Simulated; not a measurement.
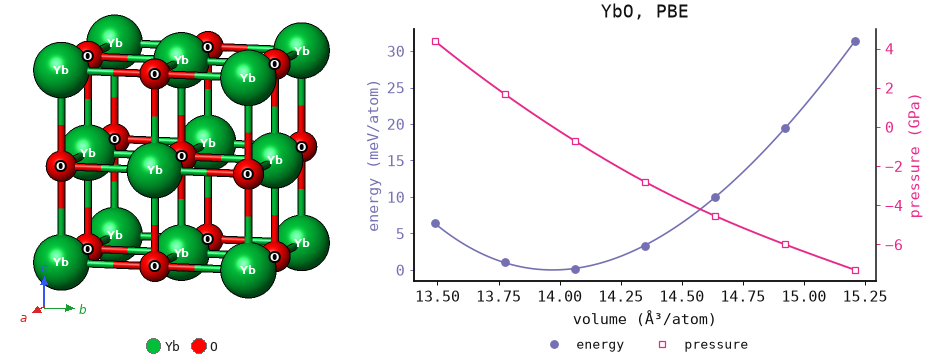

The figure shows the energy and pressure against volume for YbO, space group Fm-3m (No. 225). The conventional cell is drawn beside the plot.

Cell as given: a = 3.437 Å, b = 3.437 Å, c = 3.437 Å, α = 60.00°, β = 60.00°, γ = 60.00°; 2 atoms.

Computed with an electronic-structure code: plane-wave DFT, collinear spins; energies at scaled volumes of the given cell, shape and fractions fixed, counted from the fit's minimum, third-order Birch-Murnaghan fit. Level: PBE, collinear spin.

- k mesh: 9×9×9
- occupations: Fermi–Dirac
- smearing width: 0.05 eV
- potentials: built-in PAW
- wave cutoff: 420 eV
- density cutoff: 1680 eV

> How stiff is the solid, and where is its volume at rest?

A third-order Birch–Murnaghan fit gives V0 = 13.97 Å³/atom, B0 = 113 GPa and B′ = 6.3.

> What does the pressure do across the range?

It falls from 4.40 GPa at volume 13.49 Å³/atom to −7.30 GPa at 15.21 Å³/atom, and changes sign near 13.98 Å³/atom.

The computed values:

```
volume (Å³/atom)  energy (meV/atom)  pressure (GPa)
           13.49               6.39            4.40
           13.78               1.05            1.68
           14.06               0.18           -0.71
           14.35               3.33           -2.80
           14.64               9.98           -4.54
           14.92              19.45           -6.00
           15.21              31.40           -7.30
```

Timing: the PBE equation of state behind this (2 atoms in its input) took 13 s of wall time on 2 threads of Arm Neoverse V2. The host was shared with other jobs. The program was a development build.
